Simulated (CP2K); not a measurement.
# GaN: 6 runs along one coordinate

System: GaN (2 atoms in the cell).
Method: Kohn-Sham DFT of a periodic cell, LDA, GTH-PADE with UZH-TZVP basis, no spin polarisation (CP2K 2026.2).

The 6 runs differ only in the geometry, by an even scaling of the cell at fixed fractional positions. The structure derives from a Materials Project entry.

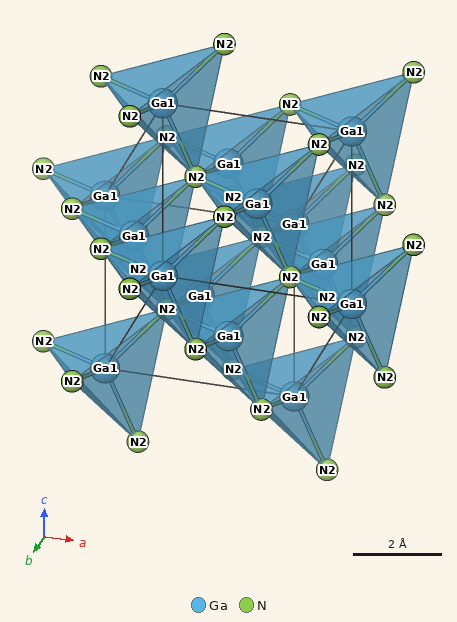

Figure 1. The structure of run 4 (polyhedral view of the cell 4 times as large as that of the calculation, set on its symmetry axes, seen at an oblique angle; polyhedra are completed across the faces of the cell; atoms are numbered from 1 in the order of the input).

## Input of run 4
```
&GLOBAL
  PROJECT gan_eos
  RUN_TYPE ENERGY_FORCE
  PRINT_LEVEL LOW
&END GLOBAL
&FORCE_EVAL
  METHOD QS
  STRESS_TENSOR ANALYTICAL
  &DFT
    BASIS_SET_FILE_NAME BASIS_MOLOPT_UZH
    POTENTIAL_FILE_NAME GTH_POTENTIALS
    WFN_RESTART_FILE_NAME previous-RESTART.kp
    &MGRID
      CUTOFF 450
      REL_CUTOFF 60
      NGRIDS 5
    &END MGRID
    &QS
      METHOD GPW
      EPS_DEFAULT 1.0E-9
    &END QS
    &KPOINTS
      SCHEME MONKHORST-PACK 10 10 10
      GAMMA_CENTERED T
      SYMMETRY T
      SYMMETRY_BACKEND SPGLIB
    &END KPOINTS
    &SCF
      SCF_GUESS RESTART
      EPS_SCF 1.0E-6
      MAX_SCF 100
      ADDED_MOS 10
      CHOLESKY OFF
      EPS_EIGVAL 1.0E-7
      &DIAGONALIZATION ON
        ALGORITHM STANDARD
      &END DIAGONALIZATION
      &MIXING ON
        METHOD BROYDEN_MIXING
        ALPHA 0.4
        BETA 1.5
        NBUFFER 8
      &END MIXING
      &SMEAR ON
        METHOD FERMI_DIRAC
        ELECTRONIC_TEMPERATURE 300.56
      &END SMEAR
    &END SCF
    &XC
      &XC_FUNCTIONAL
        &LDA_X
        &END LDA_X
        &LDA_C_PW
        &END LDA_C_PW
      &END XC_FUNCTIONAL
    &END XC
    &PRINT
      &KPOINTS ON
      &END KPOINTS
      &MULLIKEN ON
      &END MULLIKEN
      &MO ON
        ENERGIES T
        OCCUPATION_NUMBERS T
        &EACH
          QS_SCF 0
        &END EACH
        ADD_LAST NUMERIC
      &END MO
    &END PRINT
  &END DFT
  &SUBSYS
    &CELL
      ABC 3.2080372411 3.2080372411 3.2080372412
      ALPHA_BETA_GAMMA 59.9999999994 59.9999999998 59.9999999994
      PERIODIC XYZ
    &END CELL
    &COORD
      Ga  0.0000000000 0.0000000000 0.0000000000
      N   1.6040186206 0.9260805824 0.6548378597
    &END COORD
    &KIND Ga
      BASIS_SET TZVP-MOLOPT-PBE-GTH-q13
      POTENTIAL GTH-PADE-q13
    &END KIND
    &KIND N
      BASIS_SET TZVP-MOLOPT-PBE-GTH-q5
      POTENTIAL GTH-PADE-q5
    &END KIND
    &PRINT
      &ATOMIC_COORDINATES ON
      &END ATOMIC_COORDINATES
      &CELL ON
      &END CELL
    &END PRINT
  &END SUBSYS
  &PRINT
    &FORCES ON
    &END FORCES
    &STRESS_TENSOR ON
    &END STRESS_TENSOR
  &END PRINT
&END FORCE_EVAL
```

Command:
```bash
OMP_NUM_THREADS=2 cp2k.psmp -i gan_eos.inp -o gan_eos.out
```

Run 3 has the same physical settings and fractional positions; its lattice vectors (Å) are:
```
   3.165542    0.000000    0.000000
   1.582771    2.741440    0.000000
   1.582771    0.913813    2.584654
```

## Results, with one run withheld

| run | volume per atom (Å³) | free energy per atom, from the lowest run given (meV) | pressure (GPa) | gap on the mesh (eV) |
| --- | --- | --- | --- | --- |
| 1 | 10.757 | 8.92 | 8.68 | 2.08 |
| 2 | 10.986 | 0.00 | 3.91 | 1.94 |
| 3 | 11.215 | ? | ? | ? |
| 4 | 11.673 | 9.30 | −7.62 | 1.55 |
| 5 | 11.902 | 22.42 | −10.69 | 1.42 |
| 6 | 12.131 | 39.69 | −13.44 | 1.30 |

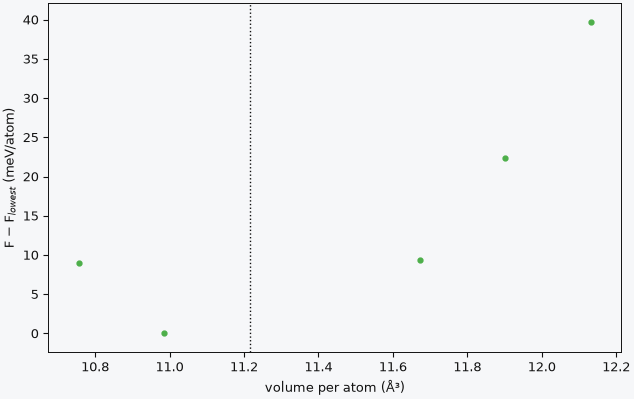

Figure 2. Free energy per atom of the runs given; the dotted line marks run 3.

Fit the runs given and predict run 3.

A cubic polynomial in V^(−2/3) (the Birch–Murnaghan form), fitted to the 5 runs given, misses them by under 0.01 meV per atom. With x = V^(−2/3) − 0.19663 Å⁻², it reads F = 1.5097 − 2500.1 x + 3.8874e+05 x² + 3.6298e+05 x³ (meV per atom). At run 3 it gives −2.47 meV per atom, and the run itself gives −2.48. The slope of the fit gives a pressure −dF/dV of −0.36 GPa there, and the run prints −0.36 GPa. The fit has its minimum at 11.195 Å³ per atom, where V d²F/dV² gives 199 GPa: the bulk modulus at this level, since symmetry fixes the shape and the positions. The gap on the mesh goes, without turning, from 2.08 eV in run 1 to 1.30 eV in run 6; run 3 has 1.81 eV. These are gaps of this functional on this mesh, which can miss the band edges; they aren't the measured gap.

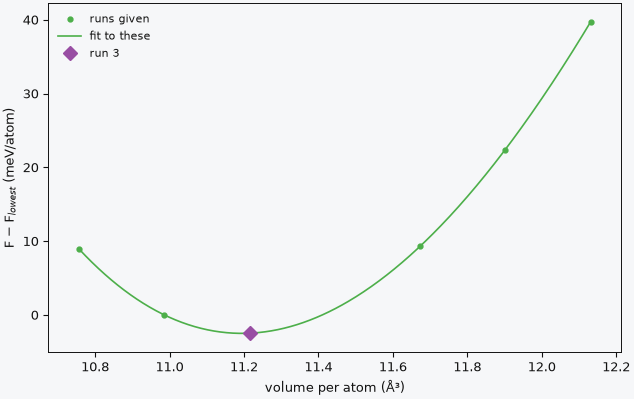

Figure 3. The fit and the withheld run.

## Some lines of the output (run 3)
```
[...]
 MO| Band gap:            0.202821 a.u.          5.519037 eV
 MO| Band gap:            0.230523 a.u.          6.272854 eV
 MO| Band gap:            0.258344 a.u.          7.029908 eV
 MO| Band gap:            0.245964 a.u.          6.693029 eV
 MO| Band gap:            0.231236 a.u.          6.292254 eV
 MO| Band gap:            0.239354 a.u.          6.513146 eV
 MO| Band gap:            0.258283 a.u.          7.028248 eV
 MO| Band gap:            0.276189 a.u.          7.515473 eV
 MO| Band gap:            0.281980 a.u.          7.673061 eV
 MO| Band gap:            0.230202 a.u.          6.264105 eV
 MO| Band gap:            0.211254 a.u.          5.748511 eV
 MO| Band gap:            0.237946 a.u.          6.474852 eV
 MO| Band gap:            0.252035 a.u.          6.858213 eV
 MO| Band gap:            0.265651 a.u.          7.228726 eV
```

Cost: 6 timed runs behind this (LDA single point; inputs of 2 atoms) needed 45 to 58 s of wall time each (median 53 s), on 2 threads of Arm Neoverse V1. The hosts were shared, so the times are rough.
